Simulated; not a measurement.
# Bi2TeSe2 (Skippenite) (R-3m): a series of runs

The runs below take Bi2TeSe2 (Skippenite) through relaxation of cell and atoms, with revPBE+D3(BJ), revPBE+D4.

Everything below comes from runs of the program. Logs are shortened: lines on timing, memory, paths and dates and some standing lists are left out, and cuts for length are marked.

## 1. Starting point

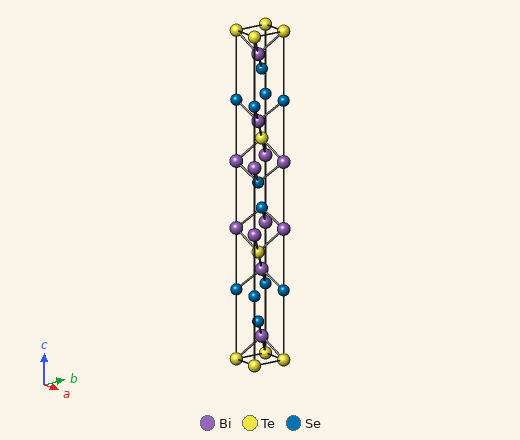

The structure, seen slightly off an axis (bismuth purple, tellurium yellow, selenium blue).

## 2. Relaxation of cell and atoms, revPBE+D3(BJ)

input.yaml reads:

```yaml
crystal:
  lattice:
    - [2.0915, 1.207528088, 9.7123333333]
    - [-2.0915, 1.207528088, 9.7123333333]
    - [0.0, -2.415056176, 9.7123333333]
  atoms:
    - { symbol: Bi, position: [0.60194, 0.60194, 0.60194] }
    - { symbol: Bi, position: [0.39806, 0.39806, 0.39806] }
    - { symbol: Te, position: [0.0, 0.0, 0.0] }
    - { symbol: Se, position: [0.7884, 0.7884, 0.7884] }
    - { symbol: Se, position: [0.2116, 0.2116, 0.2116] }
hamiltonian:
  xc: revpbe
  pseudopotentials: { kind: paw }
  dispersion: d3bj
kpoints:
  mp_grid: { grid: [7, 7, 7] }
scf:
  occupations: { method: fermi_dirac, width: 0.05 }
output:
  forces: true
  stress: true
  eigenvalues: true
relax:
  f_tol: 0.01
  max_steps: 40
  cell: { stress_tol: 0.05 }
```

Potentials or basis: built-in PAW.

The run is started by

```console
> dft run input.yaml --threads 2 --pin off --max-ram 5632MiB --backend cpu --events-out ev --progress --plain --runs-dir out
```

The program printed:

```text
Warning: RAYON_NUM_THREADS=2 ignored (pool sized by the plan → 2); use --threads N
basis.fft_grid_basis auto: the FFT boxes are laid along the combinations [[1, 0, -1], [0, 1, -1], [0, 0, 1]] of the cell's own vectors, 4.183, 4.183 and 10.008 Å long. The dense box has 30×30×72 points. Along the cell's own vectors, as sized, it would have 72×72×72, 5.76 times as many. Of the 12 symmetry operations that the crystal satisfies within crystal.symmetry.tolerance (time reversal apart; of a slab, those that keep its plane) the dense box along the cell's own vectors carries 12, and the one as laid loses 8 of those. basis.fft_grid_basis: typed keeps the cell's own vectors: state it where this run's energies or levels are differenced outside the engine with another run's, or held beside a run that keeps those vectors.
Engine: dft, aarch64-unknown-linux-gnu
Pseudopotentials: kind: paw
Pseudopotential: Bi, paw, valence charge 15, recommended cutoff 420 eV (normal), Bi.paw
Pseudopotential: Te, paw, valence charge 16, recommended cutoff 420 eV (normal), Te.paw
Pseudopotential: Se, paw, valence charge 16, recommended cutoff 420 eV (normal), Se.paw
Functional definition: revPBE
  parameter kappa = 1.245
  parameter beta = 0.06672455060314922
  exchange = pbe_x(kappa = kappa, mu = beta*pi^2/3)
  correlation = pbe_c(beta = beta)
Crystal: 5 atoms, lattice volume = 147.174 Å³
Basis set: ecut = 420 eV, 2835 PW (Γ), FFT grids on a1−a3, a2−a3, a3, exchange–correlation on 60×60×144 points (8 copies of the dense FFT grid, shifted against one another)
Bands: 47, of which v1, the nominal top of the filled ones, is band 39 counted from 1 (38 counted from 0)
Symmetry: 12 space group operations
Space group: R-3m (ITA 166), of the structure as read, at distance tolerance 5.3e-5 Å
k-points: 44 of 343
Non-local potential: Bi, projectors of the file, l = 0: 2, l = 1: 2, l = 2: 2, l = 3: 2
Non-local potential: Te, projectors of the file, l = 0: 2, l = 1: 2, l = 2: 2, l = 3: 2
Non-local potential: Se, projectors of the file, l = 0: 2, l = 1: 2, l = 2: 3, l = 3: 1
PAW form: soft (Blöchl's): semilocal exchange-correlation on the pseudo side does not see the compensation charge
PAW frozen core: Bi, regenerated for the run's functional, and the local potential with it (the file was generated under x = pbe(κ = 0.804, μ = 0.2195149727645171), c = pbe(β = 0.06672455060314922))
PAW frozen core: Te, regenerated for the run's functional, and the local potential with it (the file was generated under x = pbe(κ = 0.804, μ = 0.2195149727645171), c = pbe(β = 0.06672455060314922))
PAW frozen core: Se, regenerated for the run's functional, and the local potential with it (the file was generated under x = pbe(κ = 0.804, μ = 0.2195149727645171), c = pbe(β = 0.06672455060314922))
PAW one-centre angular grid: Bi, 590 points (default); XC on 64 Gauss nodes
PAW one-centre angular grid: Te, 590 points (default); XC on 64 Gauss nodes
PAW one-centre angular grid: Se, 590 points (default); XC on 64 Gauss nodes
Initial density: superposition of atomic densities (neutral atoms: chi_scale 0, normalization atom), corrected by the library's trained network
Initial wavefunctions: pseudopotential atomic-orbital guess
Functional: x = revpbe(κ = 1.245, μ = 0.2195149727645171), c = pbe(β = 0.06672455060314922)
SCF iter   1: F=—  HF=-42753.315460 eV  |F-HF|=—  |Δ(HF+E_count)|=         —  Δρ=1.87e-3  dr2=4.88e-3  ethr=1.77e-3  ⟨swp⟩=8.6  Hψ=8826  notcnv=0  defer=10
preconditioner: auto → Resta (q_TF=auto, 2.454 Å⁻¹)  ε∞=4.1  [insulator: Δε(μ)=0.539 eV  Ē_g=9.157 eV  σ=0.050 eV  W_gap=0.99  n_scr=42 (ndim 8)  ℏωp=16.2 eV  f_vac=0.036  D(μ)=0.00/eV (n_scr^D=0)  ε∞_Penn≈4.1]
SCF iter   2: F=—  HF=-42753.313435 eV  |F-HF|=—  |Δ(HF+E_count)|=   2.03e-3  Δρ=8.14e-4  dr2=1.77e-3  ethr=6.26e-6  ⟨swp⟩=2.3  Hψ=4182  notcnv=0  defer=33
SCF iter   3: F=—  HF=-42753.313703 eV  |F-HF|=—  |Δ(HF+E_count)|=   2.67e-4  Δρ=5.27e-4  dr2=5.25e-4  ethr=2.27e-6  ⟨swp⟩=2.0  Hψ=2310  notcnv=0  defer=33
SCF iter   4: F=—  HF=-42753.313902 eV  |F-HF|=—  |Δ(HF+E_count)|=   1.99e-4  Δρ=1.70e-4  dr2=7.36e-5  ethr=6.73e-7  ⟨swp⟩=2.0  Hψ=2494  notcnv=0  defer=33
SCF iter   5: F=—  HF=-42753.313941 eV  |F-HF|=—  |Δ(HF+E_count)|=   3.87e-5  Δρ=5.53e-5  dr2=5.95e-6  ethr=9.43e-8  ⟨swp⟩=2.0  Hψ=2621  notcnv=0  defer=33
SCF iter   6: F=—  HF=-42753.313952 eV  |F-HF|=—  |Δ(HF+E_count)|=   1.10e-5  Δρ=1.87e-5  dr2=7.06e-7  ethr=7.63e-9  ⟨swp⟩=2.0  Hψ=3051  notcnv=0  defer=33
SCF iter   7: F=—  HF=-42753.313953 eV  |F-HF|=—  |Δ(HF+E_count)|=   1.68e-6  Δρ=6.07e-6  dr2=1.11e-7  ethr=9.06e-10  ⟨swp⟩=2.0  Hψ=3723  notcnv=0  defer=33
SCF iter   8: F=-42753.313954 eV  HF=-42753.313953 eV  |F-HF|=6.09e-8  |Δ(HF+E_count)|=   2.48e-7  Δρ=2.32e-6  dr2=1.01e-8  ethr=1.28e-10  ⟨swp⟩=10.7  Hψ=9287  notcnv=0
SCF 1 converged in 8 iterations: F = -42753.313954 eV  dr2 = 1.01e-8
relax step   1: F+E_penalty+E_count = -42753.31395355 eV  Δ(F+E_penalty+E_count) = +0.000e0 eV  max|allowed force component| = 1.850e0 eV/Å  Δτ_max = 0.0000 Å  P = +1.333 GPa  Ω = 147.174 Å³  (8 SCF iters, dr2 threshold 1.00e-7 eV, accepted)
Crystal: 5 atoms, lattice volume = 150.229 Å³
Basis set: ecut = 420 eV, 2901 PW (Γ), FFT grids on a1−a3, a2−a3, a3, exchange–correlation on 60×60×144 points (8 copies of the dense FFT grid, shifted against one another)
Initial density: handed on by an earlier stage of this run
Initial wavefunctions: those handed on with the density
[... 56 lines left out ...]
SCF iter   2: F=—  HF=-42753.688829 eV  |F-HF|=—  |Δ(HF+E_count)|=   5.36e-6  Δρ=8.49e-5  dr2=9.89e-6  ethr=6.30e-8  ⟨swp⟩=1.0  Hψ=2069  notcnv=0
SCF iter   3: F=—  HF=-42753.688828 eV  |F-HF|=—  |Δ(HF+E_count)|=   1.48e-7  Δρ=3.46e-5  dr2=3.73e-6  ethr=1.27e-8  ⟨swp⟩=2.5  Hψ=2960  notcnv=0
SCF iter   4: F=—  HF=-42753.688829 eV  |F-HF|=—  |Δ(HF+E_count)|=   3.68e-7  Δρ=9.86e-6  dr2=2.44e-7  ethr=4.79e-9  ⟨swp⟩=2.7  Hψ=3820  notcnv=0
SCF iter   5: F=-42753.688829 eV  HF=-42753.688829 eV  |F-HF|=2.01e-8  |Δ(HF+E_count)|=   1.14e-7  Δρ=3.80e-6  dr2=2.43e-8  ethr=7.08e-11  ⟨swp⟩=6.4  Hψ=9268  notcnv=0
SCF 6 converged in 5 iterations: F = -42753.688829 eV  dr2 = 2.43e-8
relax step   6: F+E_penalty+E_count = -42753.68882900 eV  Δ(F+E_penalty+E_count) = -1.297e-4 eV  max|allowed force component| = 5.600e-4 eV/Å  Δτ_max = 0.0034 Å  P = -0.001 GPa  Ω = 145.971 Å³  energy of the carried Pulay correction = +1.897e-4 eV  (5 SCF iters, dr2 threshold 5.53e-8 eV, accepted)
Initial wavefunctions: pseudopotential atomic-orbital guess (no wavefunctions were taken with the density)
iter 1 solved again at ethr=1.94e-7 eV; its pass at ethr=3.10e-3 eV (dr2=1.52e-4 eV) is discarded
SCF iter   1: F=—  HF=-42753.686933 eV  |F-HF|=—  |Δ(HF+E_count)|=         —  Δρ=2.39e-4  dr2=1.89e-6  ethr=1.94e-7  ⟨swp⟩=4.0  Hψ=14933  notcnv=0
SCF iter   2: F=—  HF=-42753.688209 eV  |F-HF|=—  |Δ(HF+E_count)|=   1.28e-3  Δρ=1.21e-4  dr2=4.79e-7  ethr=2.42e-9  ⟨swp⟩=2.0  Hψ=3207  notcnv=0
SCF iter   3: F=—  HF=-42753.688642 eV  |F-HF|=—  |Δ(HF+E_count)|=   4.33e-4  Δρ=1.09e-5  dr2=5.91e-8  ethr=6.14e-10  ⟨swp⟩=2.0  Hψ=3208  notcnv=0
SCF iter   4: F=—  HF=-42753.688645 eV  |F-HF|=—  |Δ(HF+E_count)|=   3.17e-6  Δρ=2.14e-6  dr2=1.13e-8  ethr=7.58e-11  ⟨swp⟩=2.0  Hψ=3783  notcnv=0
SCF iter   5: F=—  HF=-42753.688645 eV  |F-HF|=—  |Δ(HF+E_count)|=   6.61e-8  Δρ=7.35e-7  dr2=1.57e-9  ethr=1.45e-11  ⟨swp⟩=2.0  Hψ=2454  notcnv=0
SCF iter   6: F=—  HF=-42753.688645 eV  |F-HF|=—  |Δ(HF+E_count)|=   2.69e-9  Δρ=3.71e-7  dr2=4.03e-10  ethr=2.02e-12  ⟨swp⟩=2.0  Hψ=2688  notcnv=0
SCF iter   7: F=-42753.688645 eV  HF=-42753.688645 eV  |F-HF|=2.91e-11  |Δ(HF+E_count)|=  8.44e-10  Δρ=1.01e-7  dr2=3.24e-11  ethr=1.00e-12  ⟨swp⟩=4.2  Hψ=8879  notcnv=0
SCF 7 converged in 7 iterations: F = -42753.688645 eV  dr2 = 3.24e-11
relax step   7: F+E_penalty+E_count = -42753.68864483 eV  Δ(F+E_penalty+E_count) = +1.842e-4 eV  max|allowed force component| = 5.261e-4 eV/Å  Δτ_max = 0.0000 Å  P = -0.001 GPa  Ω = 145.971 Å³  stress off target by 3.95e-3 GPa  SCF on the basis re-selected at this cell (its energy is not comparable with the rows above)  (7 SCF iters)
basis re-selected at this cell: Δ(F+E_penalty+E_count) = +1.842e-4 eV, ΔP = -0.001 GPa vs the last step (what re-selecting the basis moved, of the pressure what is left beyond the Pulay correction that the steps carried, after the strain that the cell walked since its last selection, with what the two solves' SCF thresholds leave and, on support functions, any second-order correction that the steps lacked; it is no measure of the basis error at this ecutwfc). This SCF's stress stands 3.95e-3 GPa from its target on what of the cell is left free (relax.cell.stress_tol is 5.00e-2 GPa) and its largest allowed force component is 5.26e-4 eV/Å (relax.f_tol is 1.00e-2 eV/Å): within both
SCF converged after 7 iterations
Free energy (F): -42753.688645 eV
Harris-Foulkes:  -42753.688645 eV  (|F-HF|=2.91e-11)
Internal energy: -42753.688611 eV  (E = F + TS)
E sigma→0 (E₀):  -42753.688628 eV
Entropy (-TS):   -0.000033 eV (-0.007 meV/atom)
Fermi energy:    9.992822 eV
--- Per-component energies (eV) ---
  E_band       = -1181.020700
  E_kinetic    = 1020.580157
  E_local      = -9013.027684  (includes V_loc(G=0)·N_el)
  E_nonlocal   = -381.024946
  E_hartree    = 4146.710702
  E_xc         = -637.979987
  E_vxc        = -590.842494  (∫ρ·V_xc dr)
  E_paw        = -29846.729966  (= ΣΔE_a)
  E_vpaw       = -510.125330  (= ΣTr[D̂ρ^β])
  E_aug_tail   = -0.002113  (compensation charges beyond the density's cutoff)
  E_ewald      = -8037.806529
  E_disp       = -4.067676  (pairwise vdW)
  E_core_change = -0.340570  (= ΣΔE_core)
  E_smearing   = -0.000033  (= −TS)
  E_closure    = 0.000000  (closes the sum)
  Σ components = -42753.688645   (vs F -42753.688645, Δ=0.00e0)
--- Forces (eV/Å), atoms counted from 1 ---
  atom   1  Bi     0.00000000    -0.00000000    -0.00028149
  atom   2  Bi     0.00000000     0.00000000     0.00028149
  atom   3  Te    -0.00000000     0.00000000    -0.00000000
  atom   4  Se    -0.00000000    -0.00000000    -0.00052614
  atom   5  Se     0.00000000     0.00000000     0.00052614
  max |Σ_I F_I| component: 1.16e-18 eV/Å
--- Stress (GPa, compression-positive) ---
       -0.003954       0.000000      -0.000000
        0.000000      -0.003954       0.000000
       -0.000000       0.000000       0.003415
  P = ⅓ Tr σ = -0.0015 GPa (-0.015 kbar)
--- Band table (eV; the first three rows and the last of 44) ---
  k-point 0: bands = ["-37.7418", "-37.7418", "-37.7413", "-37.7413", "-37.7340", "-37.7340", "-37.7327", "-37.7327", "-37.7303", "-37.7296", "-26.7260", "-26.7145", "-26.7145", "-26.6690", "-26.6690", "-13.4893", "-13.4893", "-13.4877", "-13.4877", "-13.4832", "-13.4812", "-13.4724", "-13.4724", "-13.4717", "-13.4717", "-4.5705", "-3.8692", "-2.3045", "0.1503", "1.3360", "7.4690", "7.5006", "7.5539", "7.5539", "7.8791", "7.8791", "8.9538", "8.9538", "9.7244", "10.2778", "10.8108", "10.8108", "12.0158", "12.3108", "12.3108", "14.7486", "16.2965"]
  k-point 1: bands = ["-37.7418", "-37.7417", "-37.7413", "-37.7413", "-37.7340", "-37.7340", "-37.7327", "-37.7326", "-37.7302", "-37.7296", "-26.7258", "-26.7146", "-26.7145", "-26.6689", "-26.6686", "-13.4920", "-13.4902", "-13.4858", "-13.4841", "-13.4805", "-13.4788", "-13.4744", "-13.4734", "-13.4726", "-13.4713", "-4.3938", "-3.7217", "-2.1688", "0.0067", "1.1410", "6.4316", "6.5141", "7.1370", "7.4905", "7.7825", "8.3426", "8.7164", "8.7259", "9.0571", "11.0680", "11.4453", "11.5139", "11.8545", "12.2113", "12.8649", "14.5090", "15.3141"]
  k-point 2: bands = ["-37.7418", "-37.7417", "-37.7413", "-37.7411", "-37.7341", "-37.7339", "-37.7329", "-37.7326", "-37.7301", "-37.7297", "-26.7254", "-26.7149", "-26.7146", "-26.6689", "-26.6677", "-13.4992", "-13.4969", "-13.4808", "-13.4804", "-13.4786", "-13.4781", "-13.4729", "-13.4706", "-13.4693", "-13.4685", "-3.8955", "-3.3335", "-1.8196", "-0.4795", "0.5757", "5.2833", "5.9347", "6.4246", "6.6511", "7.1179", "7.4912", "8.6486", "8.7569", "9.1965", "10.9175", "11.4637", "11.5731", "12.6992", "12.9916", "13.7168", "14.2077", "15.8892"]
  k-point 43: bands = ["-37.7418", "-37.7417", "-37.7413", "-37.7413", "-37.7340", "-37.7340", "-37.7327", "-37.7326", "-37.7302", "-37.7296", "-26.7258", "-26.7146", "-26.7145", "-26.6689", "-26.6686", "-13.4920", "-13.4902", "-13.4857", "-13.4841", "-13.4801", "-13.4792", "-13.4745", "-13.4733", "-13.4726", "-13.4713", "-4.2616", "-3.9703", "-1.8293", "-0.4396", "1.3761", "6.2232", "6.9948", "7.2381", "7.4267", "7.5557", "7.8995", "8.7010", "8.9639", "9.4574", "10.4820", "11.1231", "11.5189", "12.2135", "12.5115", "12.9626", "14.8077", "15.4831"]
--- Relaxed structure (6 steps of the walk, 6 accepted, 1 SCFs on fresh bases) ---
  F+E_penalty+E_count = -42753.68864483 eV   max|allowed force component| = 5.261e-4 eV/Å   (the final SCF, on the basis selected at the relaxed cell)
  cell:  # Å, volume = 145.9706 Å³
    - [2.1047870295397306, 1.2151993580915954, 9.511706710881583]
    - [-2.1047870295397306, 1.2151993580915954, 9.511706710881583]
    - [5.895269024533182e-34, -2.4303987161831926, 9.511706710881583]
  atoms:
    - { symbol: Bi, position: [0.5932148683906481, 0.5932148683906481, 0.5932148683906481] }
    - { symbol: Bi, position: [0.4067851316093519, 0.4067851316093519, 0.4067851316093519] }
    - { symbol: Te, position: [5.715531924849681e-19, 5.715531924849681e-19, 5.715531924849676e-19] }
    - { symbol: Se, position: [0.7935195739620631, 0.7935195739620631, 0.793519573962063] }
    - { symbol: Se, position: [0.2064804260379368, 0.2064804260379368, 0.20648042603793676] }
```

Wall time 62 s (2 threads of Arm Neoverse V2, shared host); peak memory 0.6 GiB.

Results:

```yaml
Free_energy: -42753.6886 eV
Relaxed_volume: 29.19 Å³/atom
Relaxed_cell: a = 9.817 Å, b = 9.817 Å, c = 9.817 Å, α = 24.76°, β = 24.76°, γ = 24.76°
Space_group_after_relaxing: R-3m (No. 166)
Energy_gained_by_relaxing: 74.9 meV/atom
Ionic_steps: 7
Pressure_after_relaxing: 0.0 GPa
Band_gap_on_the_k_mesh: 0.55 eV, direct
```

Step by step:
```csv
step,energy change (eV),largest force (eV/Å),volume (Å³)
1,0.0000,1.8496,147.17
2,-0.3176,0.4600,150.23
3,-0.3656,0.1161,144.37
4,-0.3740,0.0408,146.52
5,-0.3747,0.0297,145.84
6,-0.3749,0.0006,145.97
7,-0.3747,0.0005,145.97
```

Final structure:
```
CELL_PARAMETERS angstrom
2.10479 1.21520 9.51171
-2.10479 1.21520 9.51171
0.00000 -2.43040 9.51171
ATOMIC_POSITIONS crystal
Bi 0.59321 0.59321 0.59321
Bi 0.40679 0.40679 0.40679
Te 0.00000 0.00000 0.00000
Se 0.79352 0.79352 0.79352
Se 0.20648 0.20648 0.20648
```

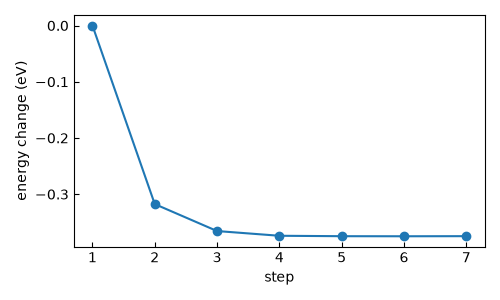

Energy along the run.

Caveat: odd divisions of the mesh miss points on the zone boundary, where band edges often lie, so the gap on the mesh can be too wide; the plane-wave basis is chosen anew once the cell has moved, so the energies of steps on either side of that aren't comparable; spin-orbit coupling is left out, which moves the levels of the heavy elements. A k mesh can miss the band edges.

[end of part 1 of 2]
